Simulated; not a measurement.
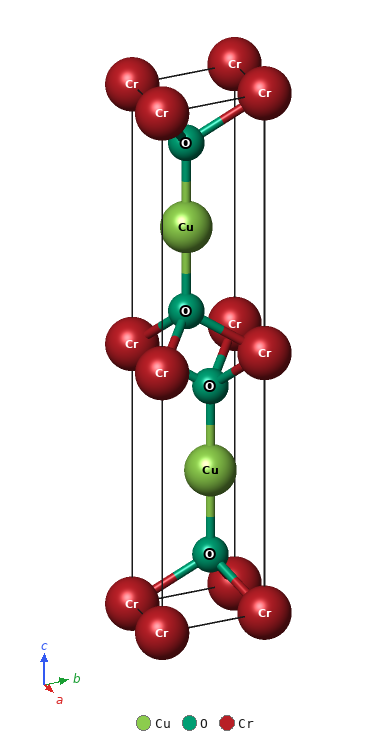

Shown here is a ball-and-stick view of the crystal, taken slightly off an axis. The conventional unit cell is drawn as a box.

The cell is given by a = 2.97 Å, b = 2.97 Å, c = 11.40 Å, α = 90.00°, β = 90.00°, γ = 120.00°.

Bonds shown: Cr–O up to 2.51 Å, Cu–O up to 2.33 Å (cut-off distances).

Formula?

CrCuO2. The cell holds 2 Cr, 2 Cu, 4 O, counting shared atoms by their share.

Which of the 230 space groups is it?

P6_3/mmc (No. 194), with Cu on 2c, O on 4f and Cr on 2a.

What structure family is shown?

Delafossite (2H) type.

What is the coordination of Cu?

Each Cu has two O in a linear arrangement at about 1.8 Å. Some metal-metal contacts may not be counted.

What lies around O?

Each O has three Cr and one Cu in a distorted tetrahedral arrangement (about 2.0 Å to Cr, 1.8 Å to Cu).

What extended units do the bonds make?

The bonds build a three-dimensional framework.

Starting structure: a structure as deposited in the Crystallography Open Database. Earlier steps of the study may have refined or changed the cell and positions. It was the input of a calculation with the program.

The run behind this (8 atoms in its input) took 14 s of wall time on 2 threads (processor not recorded). The program was a development build.
